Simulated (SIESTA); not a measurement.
# TiC: 7 runs along one coordinate

System: TiC (2 atoms in the cell).
Method: Kohn-Sham DFT of a periodic cell, LDA, PseudoDojo 0.4 standard, converted to PSML, no spin polarisation (SIESTA 5.4.2).

The 7 runs differ only in the geometry, by an even scaling of the cell at fixed fractional positions. The structure derives from a Materials Project entry.

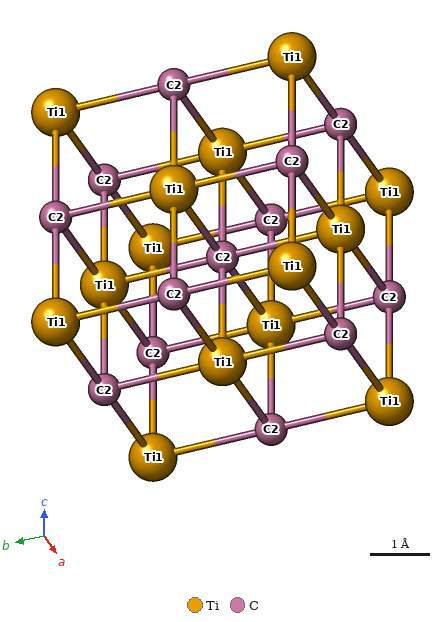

Figure 1. The structure of run 4 (ball-and-stick view of the cell 4 times as large as that of the calculation, set on its symmetry axes, seen at an oblique angle; atoms are numbered from 1 in the order of the input). An atom can appear more than once, as a periodic image.

**Input of run 4**
```
SystemName                      TiC
SystemLabel                     TiC
NumberOfSpecies                 2
NumberOfAtoms                   2
%block ChemicalSpeciesLabel
  1  22 Ti
  2   6 C
%endblock ChemicalSpeciesLabel

LatticeConstant                 1.0 Ang
%block LatticeVectors
     0.0000000000     2.1657188437     2.1657188437
     2.1657188437     0.0000000000     2.1657188437
     2.1657188437     2.1657188437     0.0000000000
%endblock LatticeVectors
AtomicCoordinatesFormat         Fractional
%block AtomicCoordinatesAndAtomicSpecies
     0.0000000000     0.0000000000     0.0000000000  1  Ti
     0.5000000000     0.5000000000     0.5000000000  2  C
%endblock AtomicCoordinatesAndAtomicSpecies

%block kgrid.MonkhorstPack
   11   0   0  0.0
    0  11   0  0.0
    0   0  11  0.0
%endblock kgrid.MonkhorstPack
XC.Functional                   LDA
XC.Authors                      PW92
PAO.BasisSize                   DZP
PAO.EnergyShift                 0.003 Ry
Mesh.Cutoff                     800 Ry
OccupationFunction              FD
ElectronicTemperature           0.05 eV
MaxSCFIterations                120
SCF.MustConverge                false
SCF.Mixer.Method                Pulay
SCF.Mixer.Weight                0.25
SCF.Mixer.History               8
SCF.DM.Tolerance                5.0e-05
SCF.H.Tolerance                 1.0e-03 eV
WriteForces                     true
Charge.Mulliken                 end
BandLinesScale                  ReciprocalLatticeVectors
%block BandLines
    1    0.000000   0.000000   0.000000  \Gamma
   12    0.500000   0.000000   0.500000  X
    6    0.500000   0.250000   0.750000  W
    4    0.375000   0.375000   0.750000  K
   13    0.000000   0.000000   0.000000  \Gamma
   11    0.500000   0.500000   0.500000  L
    8    0.625000   0.250000   0.625000  U
    4    0.500000   0.250000   0.750000  W
    9    0.500000   0.500000   0.500000  L
    8    0.375000   0.375000   0.750000  K
    1    0.625000   0.250000   0.625000  U
    4    0.500000   0.000000   0.500000  X
%endblock BandLines
%block PAO.Basis
  Ti 5
  n=3 0 2
    3.157 0.000
  n=4 0 2
    8.686 0.000
  n=3 1 2
    3.575 0.000
  n=4 1 1
    8.686
  n=3 2 2
    6.229 0.000
%endblock PAO.Basis
```

Command:
```bash
siesta TiC.fdf > TiC.out 2>&1
```

Lattice vectors (Å) and fractional positions of run 4:
```
   0.000000    2.165719    2.165719
   2.165719    0.000000    2.165719
   2.165719    2.165719    0.000000
Ti  0.000000  0.000000  0.000000
C   0.500000  0.500000  0.500000
```

Run 6 has the same physical settings and fractional positions; its lattice vectors (Å) are:
```
   0.000000    2.194218    2.194218
   2.194218    0.000000    2.194218
   2.194218    2.194218    0.000000
```

**Results, with one run withheld**

```tsv
run	volume per atom (Å³)	free energy per atom, from the lowest run given (meV)	pressure (GPa)
1	9.548	3.14	5.54
2	9.752	0.00	−0.52
3	9.955	4.25	−5.98
4	10.158	15.17	−11.09
5	10.361	32.08	−15.53
6	10.564	?	?
7	10.767	81.67	−23.30
```

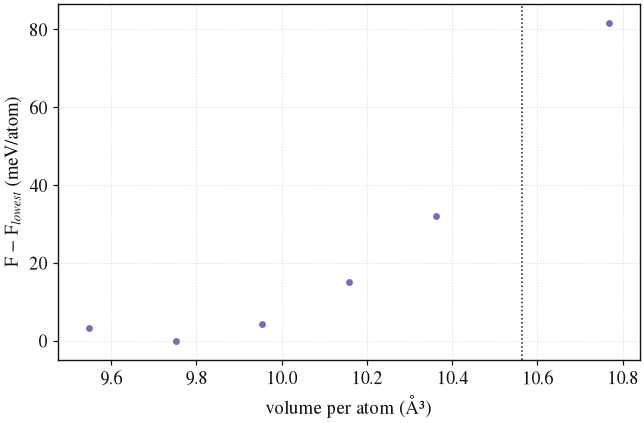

Figure 2. Free energy per atom of the runs given; the dotted line marks run 6.

What should run 6 give?

A cubic polynomial in V^(−2/3) (the Birch–Murnaghan form), fitted to the 6 runs given, misses them by at most 0.01 meV per atom. With x = V^(−2/3) − 0.21434 Å⁻², it reads F = 10.076 − 4023.3 x + 4.0059e+05 x² − 79096 x³ (meV per atom). At run 6 it gives 54.43 meV per atom, and the run itself gives 54.43. The slope of the fit gives a pressure −dF/dV of −19.63 GPa there, and the run prints −19.57 GPa. The two needn't agree exactly: the fit is approximate, and the printed stress carries an error of its own. The fit has its minimum at 9.733 Å³ per atom, where V d²F/dV² gives 281 GPa: the bulk modulus at this level, since symmetry fixes the shape and the positions.

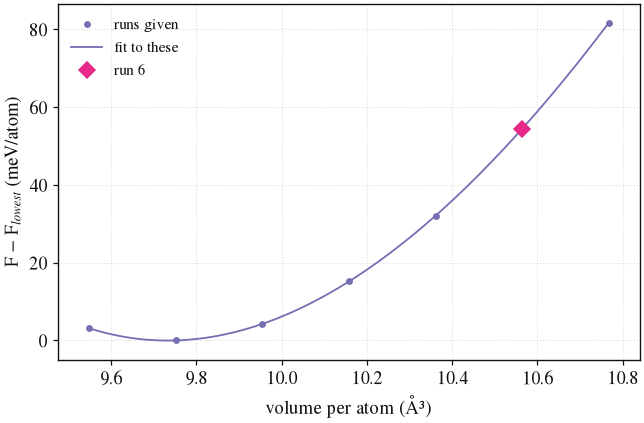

Figure 3. The fit and the withheld run.

**Some lines of the output (run 6)**
```
[...]
outcell: Cell volume (Ang**3)        :     21.1285
stepf: Fermi-Dirac step function
siesta: Etot    =     -1772.181460
siesta: FreeEng =     -1772.182489
        iscf     Eharris(eV)        E_KS(eV)     FreeEng(eV)     dDmax    Ef(eV) dHmax(eV)
siesta: E_KS(eV) =            -1780.4708
siesta: E_KS - E_eggbox =     -1780.4708
siesta: Etot    =     -1780.470770
siesta: FreeEng =     -1780.473194
siesta:         Fermi =      -8.170771
siesta: Cell volume =         21.128544 Ang**3
    Orbital volume contribution        =           2.079223 eV
```

Notes: Points of doubt noted for this run: mulliken charges of long orbitals. With a small basis of atomic orbitals these values can differ much from converged plane-wave results.

Wall-clock times with 2 atoms in the input: LDA band structure, 78 s on one thread of Intel Xeon Platinum 8488C (Sapphire Rapids); LDA single point (6 runs), 82 to 93 s each on one thread of Arm Neoverse V1. The times give a sense of scale, and aren't a controlled comparison. The hosts were shared, so the times are rough.
